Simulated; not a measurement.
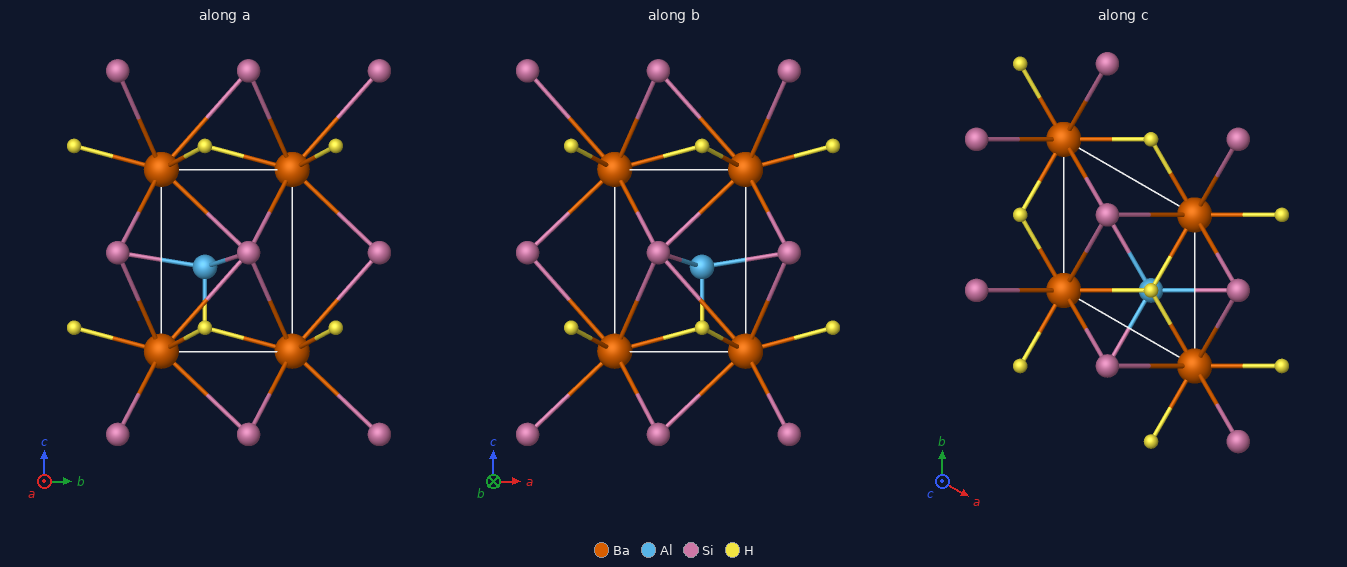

The crystal in a ball-and-stick representation, seen along the a axis, along the b axis and along the c axis. The frame is the conventional unit cell; atoms at its boundary are shown with their periodic copies. Some atoms of the next cells are drawn as well.

The bonds drawn are Al–H up to 2.08 Å, Al–Si up to 3.02 Å, Ba–H up to 3.26 Å, Ba–Si up to 4.24 Å (cut-off distances).

The composition is BaAlSiH.

To which atoms is each Al bonded?

Answer. Three Si and one H in a distorted tetrahedral arrangement.

In how many dimensions do the bonds extend?

Answer. With all bonds counted the structure is a three-dimensional framework. Leaving out the bonds to Ba, what remains is AlSiH layers parallel to (001).

Provenance: a structure listed in the Materials Project. Earlier steps of the study may have refined or changed the cell and positions. The program was used for an electronic-structure calculation on it.

Time and hardware: the run behind this (4 atoms in its input, 2 SCF iterations) needed 19 s of wall time on one thread of Intel Xeon Platinum 8375C (Ice Lake), with a peak memory of 0.56 GiB. The host was shared, and the program was a development build.
